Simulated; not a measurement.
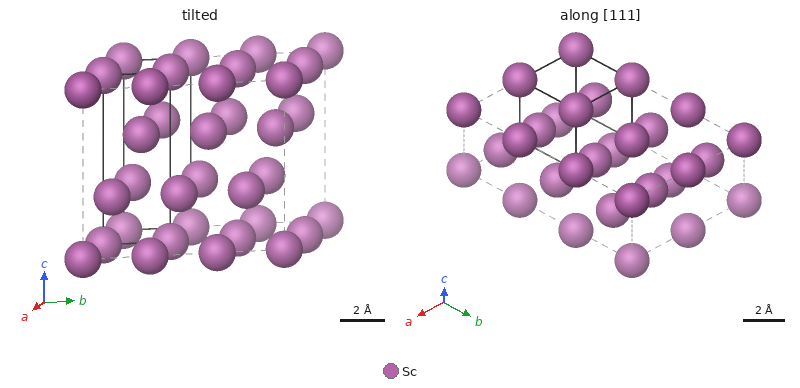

Spheres-only drawing of the structure, looking slightly off an axis and along [111]. The solid frame is a single conventional unit cell within a 2×3×1 block.

- The element is scandium.
- The lattice is rhombohedral (trigonal R) and the space group R-3m (No. 166).
- The cell holds three atoms.
- Sc is coordinated by twelve Sc in a cuboctahedral arrangement at about 3.2 Å.

Provenance: a structure as deposited in the Crystallography Open Database. The cell was then strained or its atoms displaced on purpose. It was run through an electronic-structure code as a DFT input.

Timing: the run behind this took 5.7 s of wall time on one thread of Intel Xeon 6975P-C (Granite Rapids), with a peak memory of 0.34 GiB. The host was shared, so the time is rough. The program was a development build.
